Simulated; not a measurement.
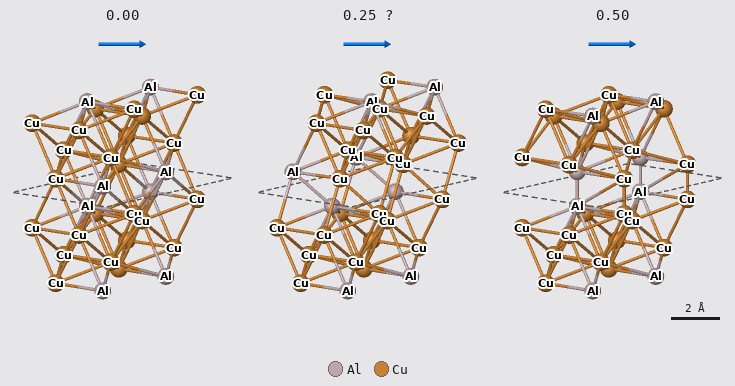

Energy scan for crystalline AlCu$_{3}$ (Pmmn), in which the crystal above a cut along the (0 0 1) plane of the conventional cell (between a plane of Al/Cu below and one of Al/Cu above, 1.47 Å apart) is slid rigidly by fractions of an in-plane lattice vector 6.61 Å long (a generalised stacking fault). One cut stands in each cell, which starts 8.9 Å high; nothing is relaxed, and the dashed outline marks the cut, the arrow on top the direction of slip. The picture is a ball-and-stick view of the layers on both sides of the cut, seen from the side, nearly along the cut plane.

Level of theory: DFT PBEsol, scalar-relativistic, plane waves, PAW. Settings: plane-wave cutoff 420 eV; k-point mesh 9 × 8 × 5; occupations gaussian; smearing width 0.15 eV; no spin polarisation. Energies (free energies at the smearing named) are counted from the relaxed crystal.

| slip (fraction of the lattice vector) | γ (mJ/m²) |
| --- | --- |
| 0.0000 | 0 |
| 0.0833 | 366 |
| 0.1667 | 888 |
| 0.2500 | ? |
| 0.3333 | 4822 |
| 0.5000 | 17190 |

Estimate the missing energy from the other rows, and compare with the calculation.

Answer. A straight line between the two neighbours gives 2855 mJ/m². A cubic through the four nearest rows (0.0833, 0.1667, 0.3333, 0.5000) gives, with Lagrange weights, (−0.1997)(366) + (0.7496)(888) + (0.5000)(4822) + (−0.0500)(17190) = 2144 mJ/m². The calculation gives 1586 mJ/m², so the cubic is 558 mJ/m² too high and the straight line 1269 mJ/m² too high, as the curve bends upwards here.

The whole profile:

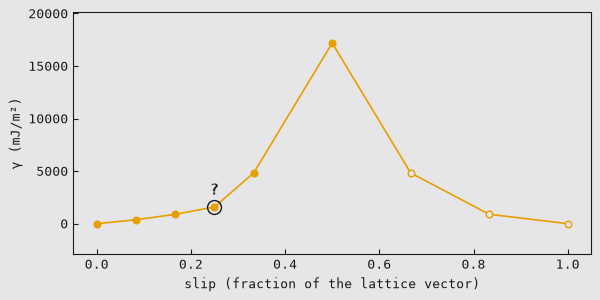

Run times: 6 of the runs behind this (PBEsol single point; inputs of 16 atoms) needed 1.8 to 3.7 min of wall time each (median 2.7 min), on 2 threads of Arm Neoverse V1 or Intel Xeon at 2.7 GHz. Launch command: `dft run input.yaml --threads 2 --pin off --max-ram 5120MiB --backend cpu --events-out ev --progress --plain --runs-dir out`. The hosts were shared with other jobs. The program was a development build.
